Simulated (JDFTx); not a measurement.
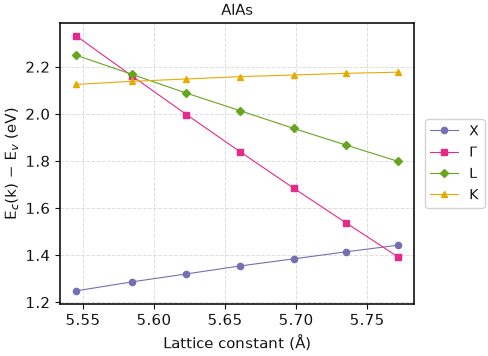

Lowest conduction level at each named k point, counted from the valence-band top at Γ.

System: zincblende AlAs, space group F-43m (No. 216), 2 atoms in the primitive cell. The cell is scaled uniformly. Method: LDA, PseudoDojo-SR-LDA-0.4.1-standard with smoothed tails, no spin polarisation, no spin-orbit coupling, 8×8×8 k mesh, 1088 eV cutoff, Fermi-Dirac smearing of 0.05 eV (JDFTx).

### How does each level move from a = 5.545 Å to a = 5.772 Å?

X rises by 0.19 eV, Γ falls by 0.94 eV, L falls by 0.45 eV and K rises by 0.06 eV.

### Does the lowest of these conduction levels change place?

Going by straight lines between the points, the lowest is the one at X up to about a = 5.760 Å and the one at Γ beyond. With the valence top at Γ, the lowest of these transitions turns from indirect to direct near a = 5.760 Å.

### What are the deformation potentials dE/d ln V?

Straight lines against ln V have slopes of +1.6 eV at X, −7.8 eV at Γ, −3.8 eV at L and +0.4 eV at K.

The values:
```
       cell  X (eV)  Γ (eV)  L (eV)  K (eV)  pressure (GPa)
a = 5.545 Å    1.25    2.33    2.25    2.12             3.4
a = 5.584 Å    1.29    2.16    2.17    2.14             1.6
a = 5.623 Å    1.32    2.00    2.09    2.15            −0.1
a = 5.661 Å    1.35    1.84    2.01    2.16            −1.5
a = 5.698 Å    1.38    1.68    1.94    2.17            −2.8
a = 5.735 Å    1.41    1.54    1.87    2.17            −4.0
a = 5.772 Å    1.44    1.39    1.80    2.18            −5.1
```

Spin-orbit coupling is left out, which matters for As. LDA, GGA and most meta-GGA functionals understate gaps.

Cost: 7 timed runs behind this (LDA equation of state; inputs of 2 atoms) needed 41 to 44 s of wall time each (median 42 s), on one thread of Intel Xeon 6975P-C (Granite Rapids). Launch command: `jdftx -c 1 -i AlAs.in -o AlAs.out`. The hosts were shared with other jobs, which can slow a run.
